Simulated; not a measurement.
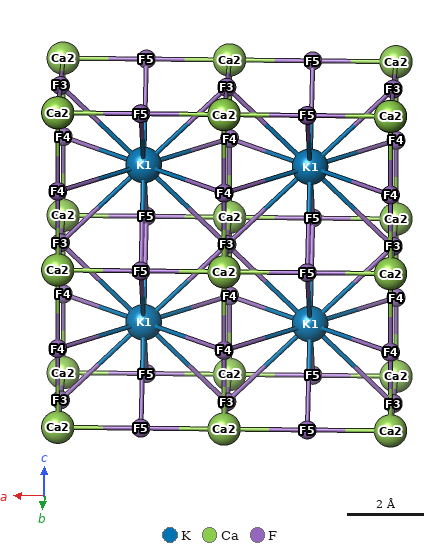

This is a crystal of KCaF3 (built on the database structure type) at its r2SCAN-relaxed geometry. Style: ball-and-stick. Shown: the cell of the calculation, repeated 2 × 1 × 2 with one cell outlined, from a free direction.

Computed with DFT, r2SCAN, plane waves, PAW. Settings: plane-wave cutoff 500 eV; k-point mesh 6 × 6 × 6; occupations fixed; no spin polarisation.

The variant: All lengths are scaled by +4.4 % (volume +13.7 %). The atoms were relaxed with r2SCAN under that strain, and this is a single point on that geometry.

Question: What is the effect?

Answer: Energy change: +43.3 meV per atom. The pressure goes from 0.0 to −5.2 GPa. All forces vanish by symmetry. Among the bonded contacts that change: F–K 3.123 → 3.259 Å, Ca–F 2.208 → 2.304 Å. The space group stays Pm-3m (No. 221).

The changed structure in the same view:

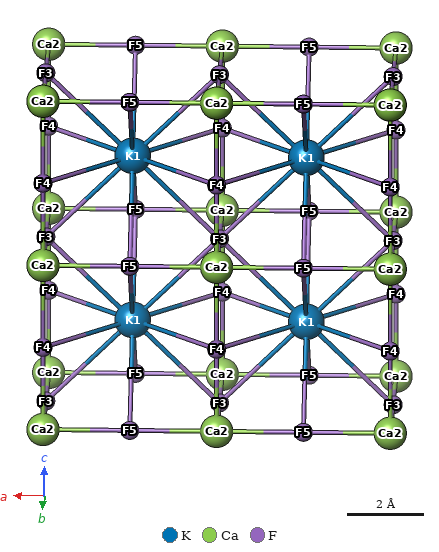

Run times: of two timed runs behind this (r2SCAN single point; inputs of 5 atoms), the shorter took 2.7 s of wall time and the longer 2.9 s, on 4 threads of Arm Neoverse V1. The hosts were shared, so the times are rough. The program was a development build.
